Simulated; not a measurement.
Read the following structure.

Space group P4/mmm (No. 123). a = 2.799 Å, b = 2.799 Å, c = 3.267 Å, α = 90.00°, β = 90.00°, γ = 90.00°
```json
{"atom": "Zn", "site": "1d", "symmetry": "4/mmm", "x": "0.5000", "y": "0.5000", "z": "0.5000"}
{"atom": "Ni", "site": "1a", "symmetry": "4/mmm", "x": "0.0000", "y": "0.0000", "z": "0.0000"}
```

### Before looking at a picture, describe the arrangement of atoms.

The structure is one of ZnNi. It belongs to space group P4/mmm (No. 123) and has a primitive tetragonal lattice. Counting shared atoms by their share gives 1 Zn, 1 Ni, or 2 atoms. The coordination shell of Zn holds eight Ni and four Zn (2.57 Å to Ni, 2.80 Å to Zn). Each Ni atom is coordinated by eight Zn and four Ni (2.57 Å to Zn, 2.80 Å to Ni). The bonds build a three-dimensional framework.

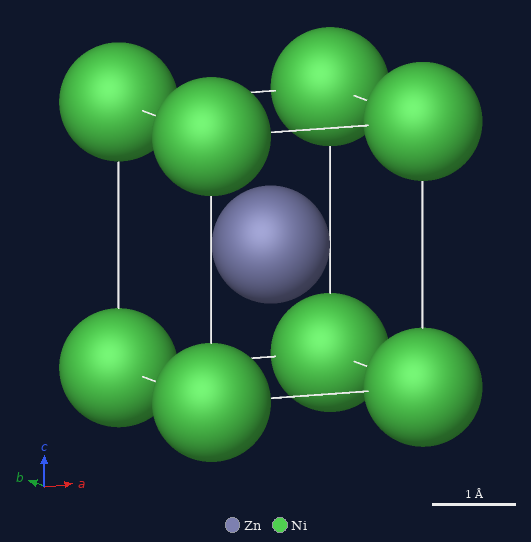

The crystal in a spheres-only representation, seen slightly off an axis. Thin lines show the conventional unit cell, with boundary atoms drawn in all their periodic places.

The cell started as a structure as deposited in the Crystallography Open Database. The cell was then strained or its atoms displaced on purpose. It was run through an electronic-structure code as a DFT input.

At this level of theory the cell isn't at rest (stretched, at -7 GPa), so its distances can differ from those at equilibrium, the more so the softer the solid.

Timing: the run behind this (2 atoms in its input) took 23 s of wall time on one thread of Arm Neoverse V1. Launch command: `dft run input.yaml --threads 1 --pin off --max-ram 3072MiB --backend cpu --events-out ev --progress --plain --runs-dir out`. The host was shared with other jobs. The program was a development build.
